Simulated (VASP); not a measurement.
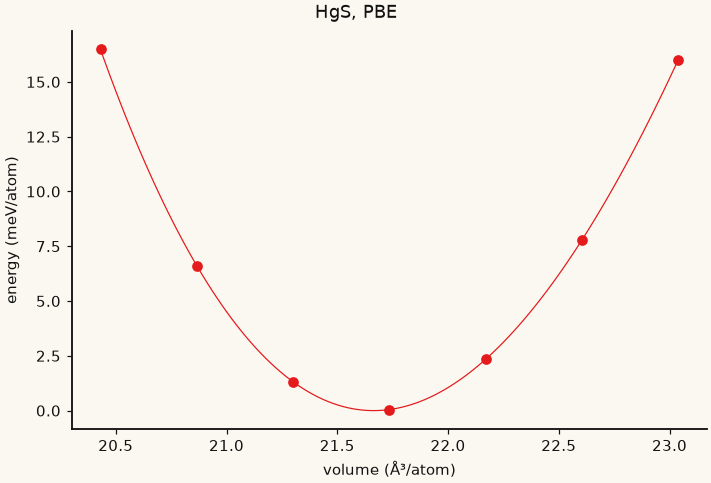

Plotted: energy against volume for HgS, space group Fm-3m (No. 225).

Starting cell:
```cif
data_structure
_symmetry_space_group_name_H-M 'P 1'
_symmetry_Int_Tables_number 1
_cell_length_a 3.9467
_cell_length_b 3.9467
_cell_length_c 3.9467
_cell_angle_alpha 60.000
_cell_angle_beta 60.000
_cell_angle_gamma 60.000
_cell_volume 43.47
loop_
_atom_site_label
_atom_site_type_symbol
_atom_site_fract_x
_atom_site_fract_y
_atom_site_fract_z
_atom_site_occupancy
Hg1 Hg 0.00000 0.00000 0.00000 1
S1 S 0.50000 0.50000 0.50000 1
```

Calculation (VASP 6.6.1): plane-wave DFT, no spin polarisation; energies at scaled volumes of the given cell, shape and fractions fixed, counted from the fit's minimum, third-order Birch-Murnaghan fit. Level: PBE.

k mesh 8×8×8; occupations Fermi–Dirac; smearing width 0.05 eV; potentials VASP PAW PBE potentials, recommended; wave cutoff 520 eV.

This calculation gives: equilibrium volume 21.66 Å³/atom and bulk modulus 66.7 GPa.

Now S is replaced by O on all its sites, which gives HgO in the same structure. The second calculation uses k mesh 9×9×9. What happens?

The equilibrium volume falls from 21.66 to 15.05 Å³/atom (−31 %) and the bulk modulus rises from 66.7 to 111.8 GPa (+68 %).

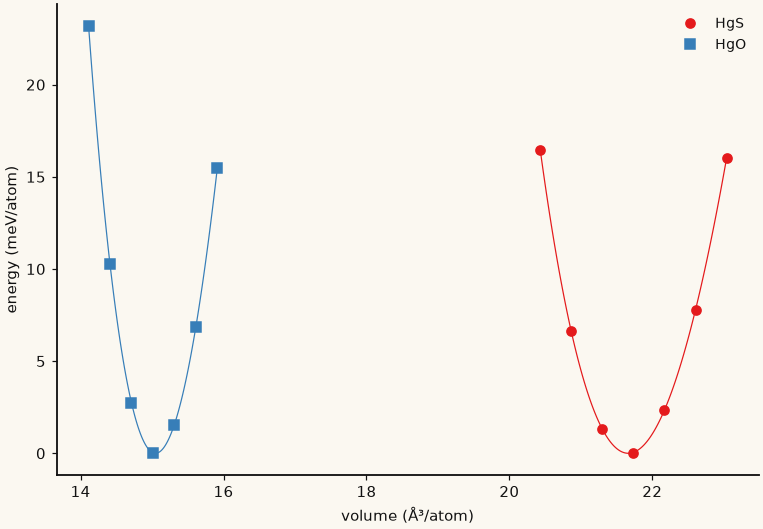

The two results together.

For both, limits of the calculation: spin-orbit coupling left out, heavy elements.

V0 and the bulk modulus come from third-order Birch–Murnaghan fits.

Wall-clock times with 2 atoms in the input: PBE single point (2 runs), 9 to 10 s each; PBE equation of state (14 runs), 8.8 to 76 s each. They ran on one MPI rank of Intel Xeon 6975P-C (Granite Rapids). Launch command: `mpirun -np 1 vasp_std > vasp.out`. Each time covers all that its run computed. The hosts were shared, so the times are rough.
